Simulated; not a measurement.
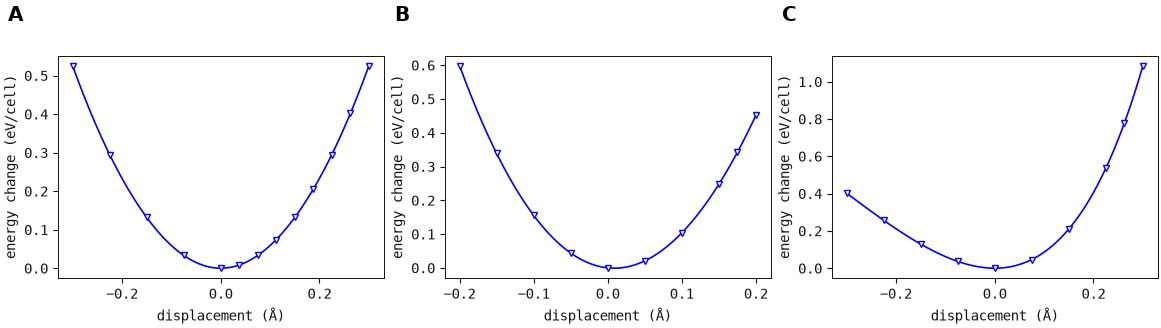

Each panel shows the energy change against displacement for one of these solids: AlN, F-43m (No. 216), 10.4 Å³/atom, moved element Al, direction [-0.57735, -0.57735, -0.57735]; GaN, P6_3mc (No. 186), 11.3 Å³/atom, moved element Ga, direction [-0.50173, -0.28968, -0.81508]; HfN, Fm-3m (No. 225), 11.5 Å³/atom, moved element N, direction [0.0, -0.70711, -0.70711].

Calculation: all atoms of one element of a crystal moved along a line, all else fixed, by plane-wave density functional theory with PAW datasets, free energies less that of the undisturbed cell, pressure positive in compression; scalar-relativistic. Level: PBE, no spin polarisation.

Q: Which panel belongs to which solid?

A: A is HfN (energy change from 0.0000 eV/cell to 0.5254 eV/cell); B is GaN (energy change from 0.0000 eV/cell to 0.5982 eV/cell); C is AlN (energy change from 0.00 eV/cell to 1.09 eV/cell).

For AlN, limits of the calculation: reference crystal is not relaxed.

For GaN, limits of the calculation: reference crystal is not relaxed.

For HfN, limits of the calculation: no spin polarisation, a magnetic state may lie lower; reference crystal is not relaxed.

Time and hardware: 29 of the runs behind this (PBE single point; inputs of 2 to 4 atoms) took 0.73 to 94 s of wall time each (median 9.3 s), on 1 to 2 threads of various Arm Neoverse and Intel Xeon processors. The hosts were shared, and the program was a development build.
